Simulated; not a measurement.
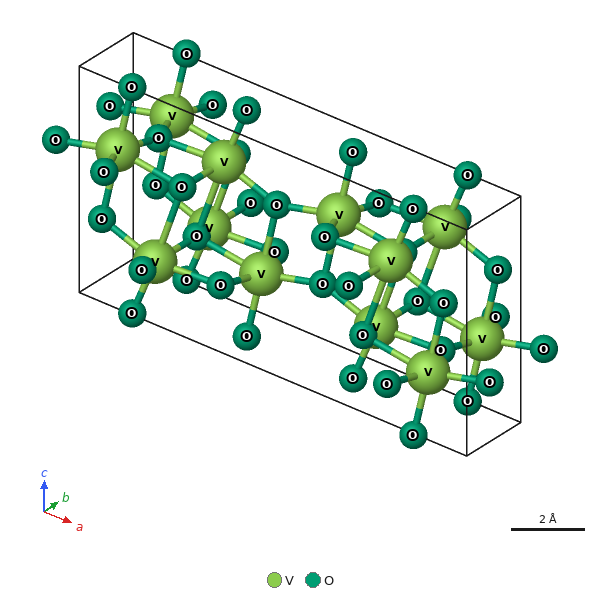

**Figure 1.** The structure as given in the input (ball-and-stick view of the cell 2 times as large as that of the calculation, set on its symmetry axes, seen slightly off an axis; bonded neighbours outside the cell are drawn too).

## Run report: VO2, geometry relaxation (part 1 of 3)

VO2 (C2/m, 12 atoms in the cell), computed with DFT, PBE, plane-wave PAW, default files, scalar-relativistic, spin-polarised.

Its volume is 1.04 times that of the source entry. It belongs to a series of runs on one base structure; here: volume scaled by 1.04, ions relaxed. Figures and captions count atoms from 1; the log counts them from 0 in places.

### Output
```
Warning: output.stress: scf.convergence.dr2_threshold = 1e-7 eV (the SCF's general default) is looser than the 1.2e-9 eV advised for a printed stress (1e-10 eV for each atom of the cell: 12). What an SCF threshold leaves in a stress goes as its square root, and in the free energy as the threshold itself, and one threshold admits the most on a small cell: of the crystals measured, under no hybrid functional and no lock of the moments, on runs that ended without the residual-converged pass, on stresses that held no estimate of that error, the worst erred by over 100 MPa in a component at 1e-7 eV an atom and by under 5 at 1e-10. Every solve of this run answers to scf.convergence.dr2_threshold, and the tensor of one is reported: a single SCF on the reported geometry and on this run's grids (its basis.xc_grid and basis.ecutrho_ratio typed), with scf.convergence.dr2_threshold at 1.2e-9 eV or tighter, prints it and tightens no other solve. Else set scf.convergence.dr2_threshold to 1.2e-9 eV or tighter. The threshold is an SCF's pass mark: one that does not reach it within its budget of iterations ends unconverged, or closes short of it on a stop that the run arms, and scf.convergence.dr2_threshold's page says what that costs each kind of run
Engine: dft, x86_64-unknown-linux-gnu
Pseudopotentials: kind: paw
Pseudopotential: V, paw, valence charge 13, recommended cutoff 420 eV (normal), V.paw
Pseudopotential: O, paw, valence charge 6, recommended cutoff 420 eV (normal), O.paw
Functional definition: PBE
  parameter kappa = 0.804
  parameter beta = 0.06672455060314922
  exchange = pbe_x(kappa = kappa, mu = beta*pi^2/3)
  correlation = pbe_c(beta = beta)
Crystal: 12 atoms, lattice volume = 142.497 Å³
Basis set: ecut = 420 eV, 2789 PW (Γ), exchange–correlation on 90×90×90 points (8 copies of the dense FFT grid, shifted against one another)
Bands: 64, of which v1, the nominal top of the filled ones, is band 50 counted from 1 (49 counted from 0)
Symmetry: 4 space group operations
Space group: C2/m (ITA 12), of the structure as read, at distance tolerance 5.2e-5 Å
Magnetic group: BNS 12.58 (UNI 65), of the structure as read, at distance tolerance 5.2e-5 Å
k-points: 172 of 600
Non-local potential: V, projectors of the file, l = 0: 3, l = 1: 2, l = 2: 3, l = 3: 1
Non-local potential: O, projectors of the file, l = 0: 2, l = 1: 2, l = 2: 1
PAW form: soft (Blöchl's): semilocal exchange-correlation on the pseudo side does not see the compensation charge
PAW one-centre angular grid: V, 590 points (default); XC on 64 Gauss nodes
PAW one-centre angular grid: O, 110 points (default); XC on 64 Gauss nodes
Initial density: superposition of atomic densities (chi_scale 0.1, normalization cell, long waves kept (reshape's long-wave potential 0.10 eV rms))
Starting moments: Σ|m| = 4 μB on 4 of 12 sites
Initial wavefunctions: pseudopotential atomic-orbital guess
Functional: x = pbe(κ = 0.804, μ = 0.2195149727645171), c = pbe(β = 0.06672455060314922)
SCF iter   1: F=—  HF=-16198.416291 eV  |F-HF|=—  |Δ(HF+E_count)|=         —  Δρ=3.22e-2 (↑3.22e-2 ↓2.75e-2)  dr2=4.22e0  dr2_m=3.36e-1  M=3.988 μB ∫|m|=4.538 μB  β_m=0.30  ethr=3.10e-3  ⟨swp⟩=5.3  Hψ=73979  notcnv=0  defer=5
Mixer restart at iter 1: flushing history
preconditioner: auto → Kerker (q_TF=auto, 2.572 Å⁻¹)  [metal: Δε(μ)=0.002 eV  Ē_g=9.576 eV  σ=0.050 eV  W_gap=0.01  n_scr=44 (ndim 8)  ℏωp=25.7 eV  f_vac=0.057  D(μ)=7.00/eV (n_scr^D=60)]
spin=Collinear: Kerker preconditioning applied to the charge; magnetization (m = ρ↑ − ρ↓) channel mixes plain (no charge-response kernel on spin).
SCF iter   2: F=—  HF=-16197.725217 eV  |F-HF|=—  |Δ(HF+E_count)|=   6.91e-1  Δρ=2.53e-2 (↑2.53e-2 ↓1.97e-2)  dr2=2.69e0  dr2_m=1.93e-1  M=3.998 μB ∫|m|=4.656 μB  β_m=0.65  ethr=3.10e-3  ⟨swp⟩=2.0  Hψ=28506  notcnv=0  defer=474
SCF iter   3: F=—  HF=-16197.881482 eV  |F-HF|=—  |Δ(HF+E_count)|=   1.56e-1  Δρ=9.14e-3 (↑8.72e-3 ↓9.14e-3)  dr2=8.60e-1  dr2_m=1.11e-2  M=4.000 μB ∫|m|=4.957 μB  β_m=0.67  ethr=2.69e-3  ⟨swp⟩=2.2  Hψ=34968  notcnv=0  defer=515
SCF iter   4: F=—  HF=-16197.650798 eV  |F-HF|=—  |Δ(HF+E_count)|=   2.31e-1  Δρ=4.64e-3 (↑4.64e-3 ↓4.27e-3)  dr2=2.43e-1  dr2_m=2.02e-3  M=4.000 μB ∫|m|=5.109 μB  β_m=0.83  ethr=8.60e-4  ⟨swp⟩=2.6  Hψ=35813  notcnv=0  defer=607
SCF iter   5: F=—  HF=-16197.688038 eV  |F-HF|=—  |Δ(HF+E_count)|=         —  Δρ=3.16e-3 (↑3.16e-3 ↓2.89e-3)  dr2=9.12e-2  dr2_m=5.23e-4  M=4.000 μB ∫|m|=5.118 μB  β_m=0.83  ethr=2.43e-4  ⟨swp⟩=2.1  Hψ=35920  notcnv=0  defer=607
Mixer restart at iter 5: flushing history
SCF iter   6: F=—  HF=-16197.704840 eV  |F-HF|=—  |Δ(HF+E_count)|=   1.68e-2  Δρ=1.82e-3 (↑1.82e-3 ↓1.52e-3)  dr2=4.40e-2  dr2_m=3.11e-4  M=4.000 μB ∫|m|=5.116 μB  β_m=0.89  ethr=9.12e-5  ⟨swp⟩=2.0  Hψ=35454  notcnv=0  defer=607
SCF iter   7: F=—  HF=-16197.710496 eV  |F-HF|=—  |Δ(HF+E_count)|=   5.66e-3  Δρ=1.30e-3 (↑1.30e-3 ↓9.16e-4)  dr2=2.55e-2  dr2_m=2.73e-4  M=4.000 μB ∫|m|=5.110 μB  β_m=0.95  ethr=4.40e-5  ⟨swp⟩=2.1  Hψ=33349  notcnv=0  defer=618
SCF iter   8: F=—  HF=-16197.716431 eV  |F-HF|=—  |Δ(HF+E_count)|=   5.93e-3  Δρ=8.92e-4 (↑8.92e-4 ↓5.03e-4)  dr2=4.66e-3  dr2_m=1.52e-4  M=4.000 μB ∫|m|=5.101 μB  β_m=0.88  ethr=2.55e-5  ⟨swp⟩=2.0  Hψ=35203  notcnv=0  defer=613
SCF iter   9: F=—  HF=-16197.717725 eV  |F-HF|=—  |Δ(HF+E_count)|=   1.29e-3  Δρ=3.25e-4 (↑3.25e-4 ↓1.95e-4)  dr2=6.07e-4  dr2_m=2.00e-5  M=4.000 μB ∫|m|=5.097 μB  β_m=0.92  ethr=4.66e-6  ⟨swp⟩=2.0  Hψ=36151  notcnv=0  defer=611
SCF iter  10: F=—  HF=-16197.718081 eV  |F-HF|=—  |Δ(HF+E_count)|=   3.56e-4  Δρ=3.27e-4 (↑3.27e-4 ↓1.21e-4)  dr2=3.06e-4  dr2_m=3.24e-5  M=4.000 μB ∫|m|=5.094 μB  β_m=0.96  ethr=6.07e-7  ⟨swp⟩=2.0  Hψ=32462  notcnv=0  defer=605
SCF iter  11: F=—  HF=-16197.718163 eV  |F-HF|=—  |Δ(HF+E_count)|=   8.16e-5  Δρ=1.34e-4 (↑1.34e-4 ↓9.87e-5)  dr2=8.26e-5  dr2_m=1.75e-6  M=4.000 μB ∫|m|=5.095 μB  β_m=0.94  ethr=3.06e-7  ⟨swp⟩=2.0  Hψ=30080  notcnv=0  defer=604
SCF iter  12: F=—  HF=-16197.718187 eV  |F-HF|=—  |Δ(HF+E_count)|=   2.40e-5  Δρ=7.70e-5 (↑7.70e-5 ↓4.17e-5)  dr2=2.50e-5  dr2_m=1.49e-6  M=4.000 μB ∫|m|=5.095 μB  β_m=0.97  ethr=8.26e-8  ⟨swp⟩=2.0  Hψ=33362  notcnv=0  defer=601
SCF iter  13: F=—  HF=-16197.718196 eV  |F-HF|=—  |Δ(HF+E_count)|=   8.95e-6  Δρ=5.83e-5 (↑5.83e-5 ↓1.79e-5)  dr2=1.05e-5  dr2_m=8.70e-7  M=4.000 μB ∫|m|=5.096 μB  β_m=0.99  ethr=2.50e-8  ⟨swp⟩=2.0  Hψ=28948  notcnv=0  defer=600
SCF iter  14: F=—  HF=-16197.718197 eV  |F-HF|=—  |Δ(HF+E_count)|=   1.14e-6  Δρ=3.10e-5 (↑3.10e-5 ↓7.31e-6)  dr2=2.54e-6  dr2_m=2.50e-7  M=4.000 μB ∫|m|=5.096 μB  β_m=0.99  ethr=1.05e-8  ⟨swp⟩=2.1  Hψ=32249  notcnv=0  defer=600
SCF iter  15: F=-16197.718194 eV  HF=-16197.718197 eV  |F-HF|=3.03e-6  |Δ(HF+E_count)|=   3.32e-7  Δρ=3.13e-5 (↑3.13e-5 ↓7.91e-6)  dr2=3.26e-6  dr2_m=2.09e-7  M=4.000 μB ∫|m|=5.096 μB  ethr=2.54e-9  ⟨swp⟩=6.6  Hψ=132726  notcnv=0
SCF 1 converged in 15 iterations: F = -16197.718194 eV  dr2 = 3.26e-6
  greatest PAW one-centre occupation: 1.000 electrons in one spin orbital (limit 2), on the V atom at site 1 (counted from 0), in its partial waves of l = 0
relax step   1: F+E_penalty+E_count = -16197.71819418 eV  Δ(F+E_penalty+E_count) = +0.000e0 eV  max|allowed force component| = 3.878e-1 eV/Å  Δτ_max = 0.0000 Å  (15 SCF iters, dr2 threshold 1.00e-5 eV, accepted)
Initial density: handed on by an earlier stage of this run
Starting moments: Σ|m| = 4 μB on 4 of 12 sites; this step starts from the density that it was given
Initial wavefunctions: those handed on with the density
iter 1 solved again at ethr=9.04e-7 eV; its pass at ethr=3.10e-3 eV (dr2=9.04e-4 eV) is discarded
SCF iter   1: F=—  HF=-16197.725429 eV  |F-HF|=—  |Δ(HF+E_count)|=         —  Δρ=8.15e-4 (↑8.15e-4 ↓4.74e-4)  dr2=9.16e-4  dr2_m=3.02e-4  M=4.000 μB ∫|m|=5.089 μB  β_m=0.65  ethr=9.04e-7  ⟨swp⟩=2.0  Hψ=60758  notcnv=0  defer=617
preconditioner: auto → Kerker (q_TF=auto, 2.270 Å⁻¹)  [metal: Δε(μ)=0.000 eV  Ē_g=9.332 eV  σ=0.050 eV  W_gap=0.00  n_scr=28 (ndim 8)  ℏωp=25.7 eV  f_vac=0.140  D(μ)=5.41/eV (n_scr^D=46)]
spin=Collinear: Kerker preconditioning applied to the charge; magnetization (m = ρ↑ − ρ↓) channel mixes plain (no charge-response kernel on spin).
SCF iter   2: F=—  HF=-16197.725309 eV  |F-HF|=—  |Δ(HF+E_count)|=   1.19e-4  Δρ=2.81e-4 (↑2.81e-4 ↓2.35e-4)  dr2=1.76e-4  dr2_m=2.39e-5  M=4.000 μB ∫|m|=5.089 μB  β_m=0.51  ethr=9.04e-7  ⟨swp⟩=2.6  Hψ=38933  notcnv=0  defer=617
SCF iter   3: F=—  HF=-16197.725515 eV  |F-HF|=—  |Δ(HF+E_count)|=   2.06e-4  Δρ=1.38e-4 (↑1.38e-4 ↓1.25e-4)  dr2=5.09e-5  dr2_m=6.60e-6  M=4.000 μB ∫|m|=5.090 μB  β_m=0.68  ethr=1.76e-7  ⟨swp⟩=2.0  Hψ=31454  notcnv=0  defer=617
SCF iter   4: F=—  HF=-16197.725674 eV  |F-HF|=—  |Δ(HF+E_count)|=   1.59e-4  Δρ=1.01e-4 (↑1.01e-4 ↓6.75e-5)  dr2=4.76e-5  dr2_m=1.46e-6  M=4.000 μB ∫|m|=5.090 μB  β_m=0.83  ethr=5.09e-8  ⟨swp⟩=2.0  Hψ=37957  notcnv=0  defer=617
SCF iter   5: F=—  HF=-16197.725728 eV  |F-HF|=—  |Δ(HF+E_count)|=   5.38e-5  Δρ=8.58e-5 (↑8.58e-5 ↓4.74e-5)  dr2=3.98e-5  dr2_m=1.23e-6  M=4.000 μB ∫|m|=5.090 μB  β_m=0.92  ethr=4.76e-8  ⟨swp⟩=2.0  Hψ=31097  notcnv=0  defer=617
SCF iter   6: F=—  HF=-16197.725735 eV  |F-HF|=—  |Δ(HF+E_count)|=   6.96e-6  Δρ=4.29e-5 (↑4.29e-5 ↓3.83e-5)  dr2=1.10e-5  dr2_m=1.02e-7  M=4.000 μB ∫|m|=5.090 μB  β_m=0.88  ethr=3.98e-8  ⟨swp⟩=2.0  Hψ=38125  notcnv=0  defer=617
SCF iter   7: F=—  HF=-16197.725732 eV  |F-HF|=—  |Δ(HF+E_count)|=   2.69e-6  Δρ=3.21e-5 (↑3.21e-5 ↓1.32e-5)  dr2=1.72e-6  dr2_m=3.14e-7  M=4.000 μB ∫|m|=5.089 μB  β_m=0.89  ethr=1.10e-8  ⟨swp⟩=2.0  Hψ=32139  notcnv=0  defer=617
SCF iter   8: F=—  HF=-16197.725735 eV  |F-HF|=—  |Δ(HF+E_count)|=   2.19e-6  Δρ=9.13e-6 (↑9.13e-6 ↓4.63e-6)  dr2=3.76e-7  dr2_m=2.28e-8  M=4.000 μB ∫|m|=5.089 μB  β_m=0.95  ethr=1.72e-9  ⟨swp⟩=2.0  Hψ=39456  notcnv=0  defer=617
SCF iter   9: F=-16197.725732 eV  HF=-16197.725735 eV  |F-HF|=3.36e-6  |Δ(HF+E_count)|=   4.92e-7  Δρ=3.31e-5 (↑3.31e-5 ↓8.46e-6)  dr2=3.68e-6  dr2_m=2.70e-7  M=4.000 μB ∫|m|=5.089 μB  ethr=3.76e-10  ⟨swp⟩=6.0  Hψ=134436  notcnv=0
SCF 2 converged in 9 iterations: F = -16197.725732 eV  dr2 = 3.68e-6
[... from here on the iterations of each SCF are left out, up to the last one ...]
relax step   2: F+E_penalty+E_count = -16197.72573173 eV  Δ(F+E_penalty+E_count) = -7.538e-3 eV  max|allowed force component| = 2.578e-1 eV/Å  Δτ_max = 0.0076 Å  (9 SCF iters, dr2 threshold 9.40e-6 eV, accepted)
preconditioner: auto → Kerker (q_TF=auto, 2.270 Å⁻¹)  [metal: Δε(μ)=0.002 eV  Ē_g=9.355 eV  σ=0.050 eV  W_gap=0.01  n_scr=28 (ndim 8)  ℏωp=25.7 eV  f_vac=0.140  D(μ)=5.54/eV (n_scr^D=46)]
spin=Collinear: Kerker preconditioning applied to the charge; magnetization (m = ρ↑ − ρ↓) channel mixes plain (no charge-response kernel on spin).
SCF 3 converged in 11 iterations: F = -16197.730622 eV  dr2 = 3.29e-6
relax step   3: F+E_penalty+E_count = -16197.73062157 eV  Δ(F+E_penalty+E_count) = -4.890e-3 eV  max|allowed force component| = 8.457e-2 eV/Å  Δτ_max = 0.0097 Å  (11 SCF iters, dr2 threshold 4.16e-6 eV, accepted)
preconditioner: auto → Kerker (q_TF=auto, 2.270 Å⁻¹)  [metal: Δε(μ)=0.000 eV  Ē_g=9.350 eV  σ=0.050 eV  W_gap=0.00  n_scr=28 (ndim 8)  ℏωp=25.7 eV  f_vac=0.141  D(μ)=5.62/eV (n_scr^D=46)]
spin=Collinear: Kerker preconditioning applied to the charge; magnetization (m = ρ↑ − ρ↓) channel mixes plain (no charge-response kernel on spin).
SCF 4 converged in 12 iterations: F = -16197.732204 eV  dr2 = 1.33e-7
relax step   4: F+E_penalty+E_count = -16197.73220370 eV  Δ(F+E_penalty+E_count) = -1.582e-3 eV  max|allowed force component| = 8.033e-2 eV/Å  Δτ_max = 0.0131 Å  (12 SCF iters, dr2 threshold 7.69e-7 eV, accepted)
preconditioner: auto → Kerker (q_TF=auto, 2.270 Å⁻¹)  [metal: Δε(μ)=0.004 eV  Ē_g=9.361 eV  σ=0.050 eV  W_gap=0.02  n_scr=28 (ndim 8)  ℏωp=25.7 eV  f_vac=0.141  D(μ)=5.64/eV (n_scr^D=46)]
spin=Collinear: Kerker preconditioning applied to the charge; magnetization (m = ρ↑ − ρ↓) channel mixes plain (no charge-response kernel on spin).
SCF 5 converged in 12 iterations: F = -16197.733237 eV  dr2 = 3.34e-8
relax step   5: F+E_penalty+E_count = -16197.73323730 eV  Δ(F+E_penalty+E_count) = -1.034e-3 eV  max|allowed force component| = 1.860e-2 eV/Å  Δτ_max = 0.0108 Å  (12 SCF iters, dr2 threshold 6.94e-7 eV, accepted)
iter 1 solved again at ethr=4.84e-12 eV; its pass at ethr=3.10e-3 eV (dr2=4.84e-9 eV) is discarded
SCF iter   1: F=—  HF=-16197.733237 eV  |F-HF|=—  |Δ(HF+E_count)|=         —  Δρ=8.00e-7 (↑8.00e-7 ↓5.37e-7)  dr2=4.82e-9  dr2_m=9.69e-11  M=4.000 μB ∫|m|=5.039 μB  β_m=0.65  ethr=4.84e-12  ⟨swp⟩=1.0  Hψ=53665  notcnv=0  defer=687
preconditioner: auto → Kerker (q_TF=auto, 2.270 Å⁻¹)  [metal: Δε(μ)=0.002 eV  Ē_g=9.356 eV  σ=0.050 eV  W_gap=0.01  n_scr=28 (ndim 8)  ℏωp=25.7 eV  f_vac=0.141  D(μ)=5.62/eV (n_scr^D=46)]
spin=Collinear: Kerker preconditioning applied to the charge; magnetization (m = ρ↑ − ρ↓) channel mixes plain (no charge-response kernel on spin).
SCF iter   2: F=-16197.733237 eV  HF=-16197.733237 eV  |F-HF|=6.58e-10  |Δ(HF+E_count)|=  5.93e-10  Δρ=6.17e-7 (↑6.17e-7 ↓4.75e-7)  dr2=2.99e-9  dr2_m=1.78e-11  M=4.000 μB ∫|m|=5.039 μB  ethr=4.82e-12  ⟨swp⟩=4.9  Hψ=106531  notcnv=0
SCF 6 converged in 2 iterations: F = -16197.733237 eV  dr2 = 2.99e-9
relax step   6: F+E_penalty+E_count = -16197.73323732 eV  Δ(F+E_penalty+E_count) = -2.658e-8 eV  max|allowed force component| = 1.861e-2 eV/Å  Δτ_max = 0.0000 Å  (2 SCF iters, accepted)
```

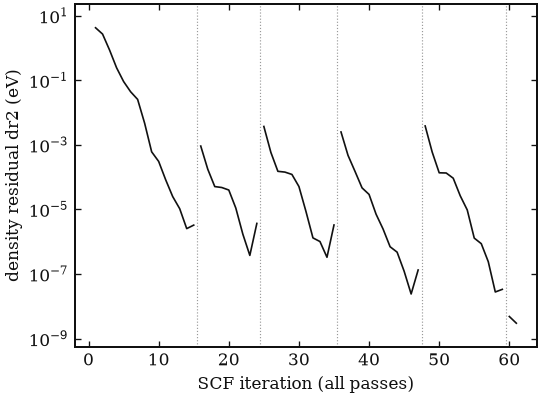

**Figure 2.** Convergence of the self-consistent field: density residual dr2 against the SCF iteration. The dotted lines part the SCF passes of the relaxation: geometry steps, rejected trials and re-solves on a re-selected basis. The 6 passes take 2 to 15 iterations each, 61 in all.

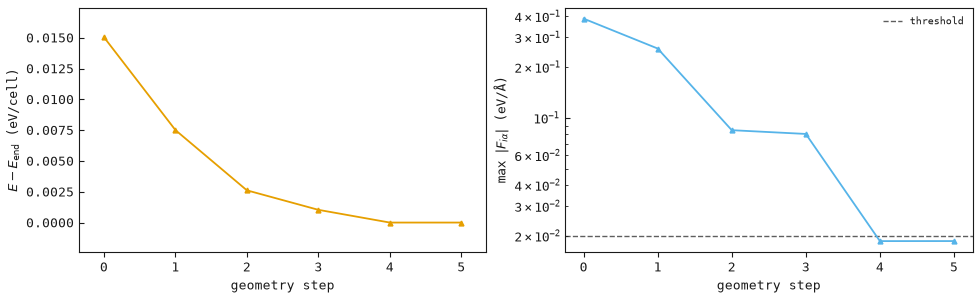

**Figure 3.** Progress of the relaxation, step by step (the first geometry is step 0 here and step 1 in the log).

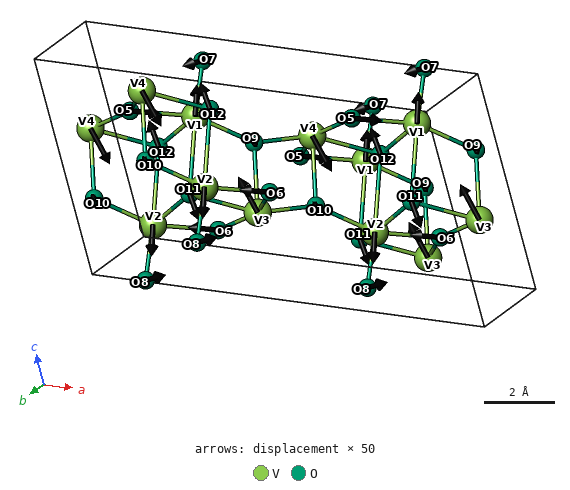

**Figure 4.** The starting structure with the displacements as black arrows, magnified 50 times (ball-and-stick view of the cell 2 times as large as that of the calculation, set on its symmetry axes, seen at an oblique angle). The largest moves, 0.024 Å, are those of V3 and V4. Largest moves by element: V 0.024 Å, O 0.019 Å. The cell doesn't change. Among the contacts that change: V1–O11 2.380 → 2.415 Å, V1–O7 1.711 → 1.685 Å, V3–O7 1.902 → 1.927 Å, V3–O9 2.094 → 2.071 Å. The space group stays C2/m (No. 12). Over 5 geometry steps the energy falls by 15.0 meV per cell of the calculation. Largest force component: 0.39 eV/Å at the start, 0.019 eV/Å at the end. (Atoms are counted from 1 in the order of the input.)

Run time: the run behind this (12 atoms in its input) took 2 min of wall time on 4 threads of AMD EPYC 9R45 (Zen 5), with a peak memory of 2.8 GiB. Launch command: `dft run input.yaml --threads 4 --pin off --max-ram 8192MiB --backend cpu --events-out ev --progress --plain --runs-dir out`. The host was shared, so the time is rough. The program was a development build.
